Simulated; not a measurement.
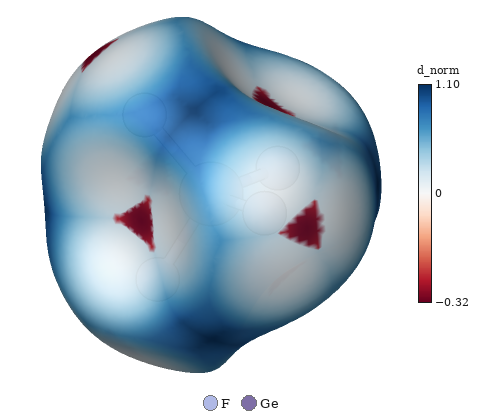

Hirshfeld surface computed for the GeF4 molecule in GeF₄ in space group I-43m, coloured by d_norm.

The surface is where the fragment's share of the procrystal density (the sum of the densities of spherically averaged neutral Hartree-Fock atoms) equals one half. d_i and d_e are the distances from the surface to the nearest nucleus inside and outside; d_norm adds both, each measured against its van der Waals radius (Alvarez: F 1.46 Å, Ge 2.29 Å), so red marks contacts shorter than the sum of radii, white equal and blue longer.

The cell is taken from a calculation's input that goes back to an entry of the Crystallography Open Database (an earlier step may have relaxed or displaced it).

```cif
data_structure
_symmetry_space_group_name_H-M 'I-43m'
_symmetry_Int_Tables_number 217
_cell_length_a 5.5790
_cell_length_b 5.5790
_cell_length_c 5.5790
_cell_angle_alpha 90.000
_cell_angle_beta 90.000
_cell_angle_gamma 90.000
_cell_volume 173.65
loop_
_atom_site_label
_atom_site_type_symbol
_atom_site_symmetry_multiplicity
_atom_site_Wyckoff_symbol
_atom_site_fract_x
_atom_site_fract_y
_atom_site_fract_z
_atom_site_occupancy
Ge1 Ge 2 a 0.00000 0.00000 0.00000 1
F1 F 8 c 0.17726 0.17726 0.17726 1
```

**Which contact with the surroundings is the closest relative to the atoms' sizes?**

F···Ge at 3.12 Å, 83 % of the sum of the van der Waals radii.

**How is the surface shared among contacts (both directions of a pair summed)?**

F···F 97 %, F···Ge 2.7 %.

**Give the size and shape of the surface.**

It encloses about 81 Å³, has an area of about 101 Å² and a globularity of 0.90 (1 for a sphere).

Timing: the PBE+D3(BJ) single point behind this (5 atoms in its input) needed 54 s of wall time on one thread (processor not recorded). The program was a development build.
